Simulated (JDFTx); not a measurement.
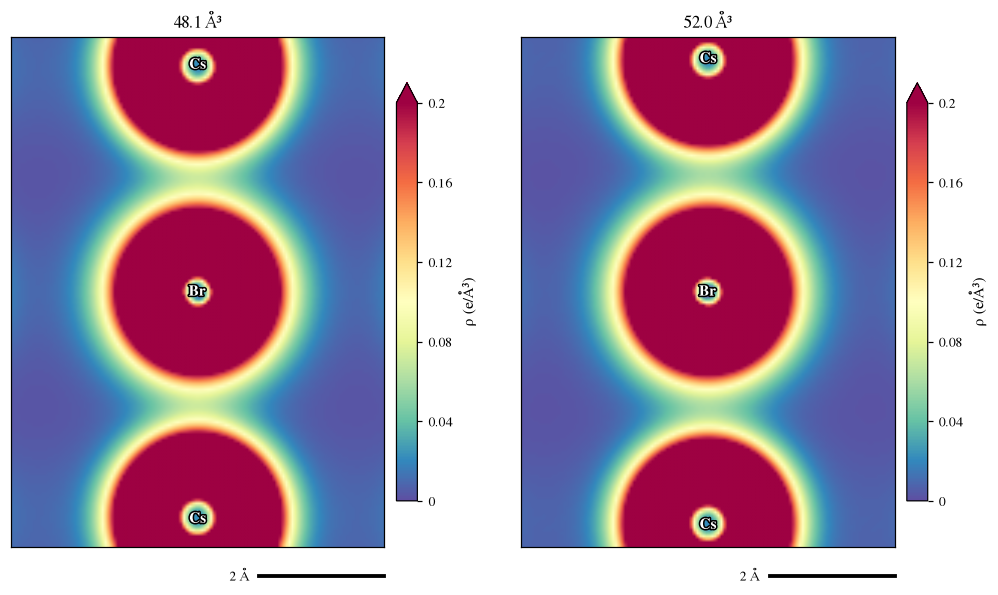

CsBr. The valence charge density (pseudo) of cells scaled evenly to different volumes (given per atom above each panel), on the (011̄) plane of each (indices in the axes of the cell below), at one length scale and on one colour scale.

A structure from a database of computed crystals, not necessarily the ambient phase.

Computed with Kohn-Sham DFT of a periodic cell, PBE, PseudoDojo-SR-PBE-0.5-standard (JDFTx 1.7.0 (patched build)).

The density is the valence pseudo-density of a pseudopotential calculation; it isn't the true density close to the nuclei.

The largest cell:

```
Cs Br
1.0
     0.00000    3.73284    3.73284
     3.73284    0.00000    3.73284
     3.73284    3.73284    0.00000
Cs Br
1 1
Direct
  0.00000 0.00000 0.00000
  0.50000 0.50000 0.50000
```

| volume (Å³/atom) | Cs–Br contact in the plane (Å) | ρ at its midpoint (e/Å³) | pressure (GPa) | gap on the mesh (eV) | 
| --- | --- | --- | --- | --- |
| 48.09 | 3.636 | 0.072 | 0.5 | 4.39 | 
| 50.05 | 3.685 | ? | ? | ? | 
| 52.01 | 3.733 | 0.060 | −0.3 | 4.20 | 

### What values belong in the row with question marks?

Over the known rows ln ρ falls by 1.88 per Å of Cs–Br distance (the line through the two), which gives 0.066 e/Å³ at 3.685 Å; the calculation gives 0.066 e/Å³. For the pressure, a straight line in volume between the neighbouring rows gives 0.1 GPa; the calculation gives 0.1. For the gap on the mesh, a straight line in volume between the neighbouring rows gives 4.29 eV; the calculation gives 4.29.

Timing: 3 timed runs behind this (PBE equation of state; inputs of 2 atoms) took 70 to 72 s of wall time each, on one thread of Arm Neoverse V2. Launch command: `jdftx -c 1 -i CsBr.in -o CsBr.out`. The hosts were shared with other jobs.
